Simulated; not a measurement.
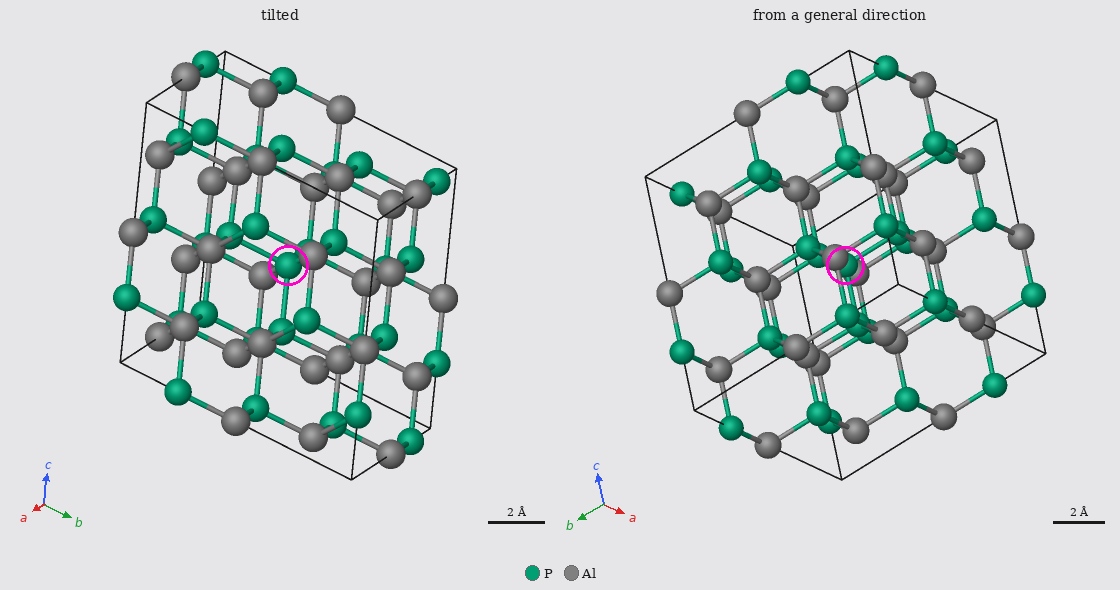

The crystal in a ball-and-stick representation, seen slightly off an axis and from a general direction. The lines enclose the supercell; boundary atoms appear with their images. The host is AlP, in a cell of 32 sites, and the cell is neutral. A ring marks the defect's site.

> Where does the cell differ from the host, and how?

Phosphorus on an aluminium site (an antisite). It is bonded to four P in a tetrahedral arrangement at about 2.4 Å.

The atoms were relaxed in the host's cell with DFT PBE, scalar-relativistic, plane waves, PAW.

The PBE relaxation behind this (32 atoms in its input) took 26 s on 4 threads of Arm Neoverse N1, with a peak memory of 0.95 GiB. The machine was shared, and the program was a development build.
